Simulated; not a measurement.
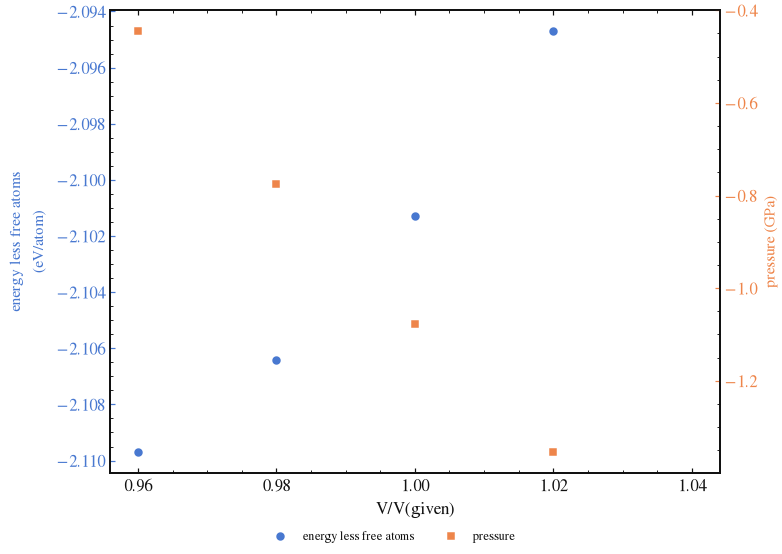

The figure shows the energy less free atoms and pressure against V/V(given) for Ca, space group Cmcm (No. 63).

Cell as given: a = 3.926 Å, b = 3.926 Å, c = 6.509 Å, α = 90.00°, β = 90.00°, γ = 119.72°; 2 atoms.

Calculation: periodic Kohn-Sham DFT of a crystal at fixed atoms, scaled to the stated factor times the given cell; pressure positive in compression, energy less spherical unpolarised free atoms. Level: PBEsol.

- method: all-electron LAPW
- relativity: scalar
- k mesh: 11×11×6
- occupations: Fermi–Dirac
- smearing width: 0.05 eV
- basis error target: 0.5 (meV/atom)
- nucleus: Gaussian

V(given) is 43.57 Å³/atom.

The point at V/V(given) 1.04 is left out of the plot. What does the calculation give there?

```csv
V/V(given),energy less free atoms (eV/atom),pressure (GPa)
1.04,-2.0867,-1.604
```

Note: the volumes run don't bracket the minimum of the energy, so any equilibrium value is extrapolated; the atomic fractions, and in a volume scan the shape, are frozen while scaling, which makes layered, chain and framework solids too stiff.

Timing: 5 timed runs behind this (inputs of 2 atoms) needed 8.7 to 12 s of wall time each (median 8.8 s), on one thread (processor not recorded). Launch command: `dft run input.yaml --threads 1 --pin off --max-ram 2048MiB --backend cpu --events-out ev --progress --plain --runs-dir out`. The program was a development build.
